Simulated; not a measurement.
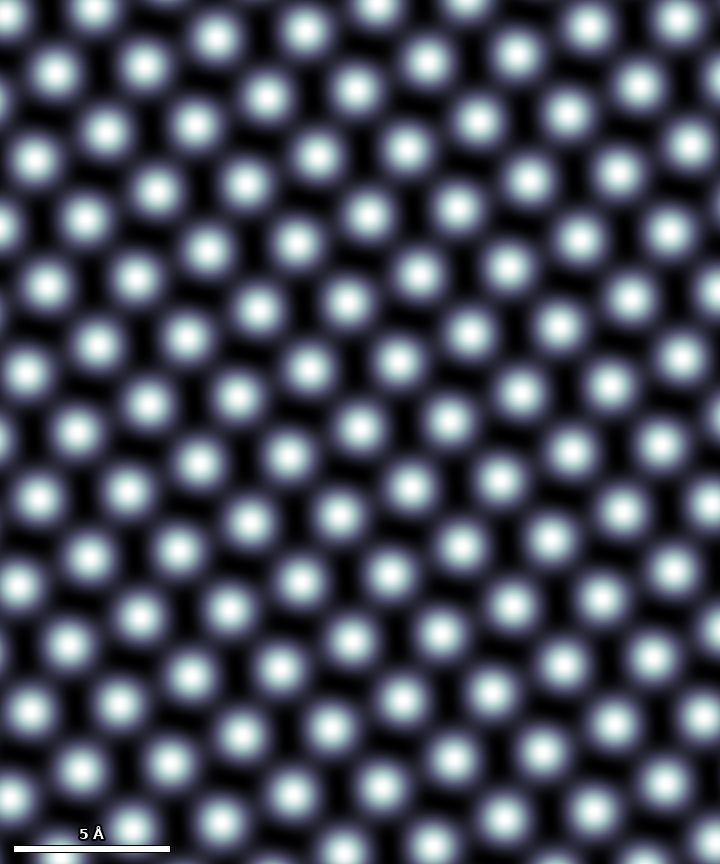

An image along [100] of one of the structures below (computed or model cells, partly hypothetical, each in its standard cell). Simulated as the projected potential of neutral atoms (B = 0.3 Å²) blurred by a 1.30 Å probe, the thin-sample limit of integrated differential phase contrast.

A. Al
Space group P6_3/mmc (No. 194). a = 2.893 Å, b = 2.893 Å, c = 4.653 Å, α = 90.00°, β = 90.00°, γ = 120.00°
```
atom  site  symmetry       x       y       z
  Al    2c      -6m2  0.3333  0.6667  0.2500
```

B. Al
Space group Fm-3m (No. 225). a = 3.983 Å, b = 3.983 Å, c = 3.983 Å, α = 90.00°, β = 90.00°, γ = 90.00°
```tsv
atom	site	symmetry	x	y	z
Al	4a	m-3m	0.0000	0.0000	0.0000
```

C. Al
Space group Pm-3m (No. 221). a = 2.701 Å, b = 2.701 Å, c = 2.701 Å, α = 90.00°, β = 90.00°, γ = 90.00°
| atom | site | symmetry | x | y | z |
| --- | --- | --- | --- | --- | --- |
| Al | 1a | m-3m | 0.0000 | 0.0000 | 0.0000 |

D. Cu
Space group Pm-3n (No. 223). a = 4.529 Å, b = 4.529 Å, c = 4.529 Å, α = 90.00°, β = 90.00°, γ = 90.00°
```csv
atom,site,symmetry,x,y,z
Cu,2a,m-3.,0.0000,0.0000,0.0000
Cu,6c,-4m.2,0.2500,0.0000,0.5000
```

> Which structure was imaged?

A, Al. Along [100] the projected cells are A 2.51 × 4.65 Å, 90°; B 1.99 × 1.99 Å, 90°; C 2.70 × 2.70 Å, 90°; D 4.53 × 4.53 Å, 90°. The image repeats as A does.

Structure A: the input geometry of an electronic-structure calculation (not necessarily at equilibrium); the starting structure was generated, so it need not be a known form of this composition.

Run times: 4 timed runs behind this took 1.5 to 16 s of wall time each, on 2 to 4 threads of Arm Neoverse N1 or Arm Neoverse V2 (where recorded). Launch command of the longest: `dft run input.yaml --threads 4 --pin off --max-ram 8192MiB --backend cpu --events-out ev --progress --plain --runs-dir out`. Some hosts were shared with other jobs. The program was a development build.
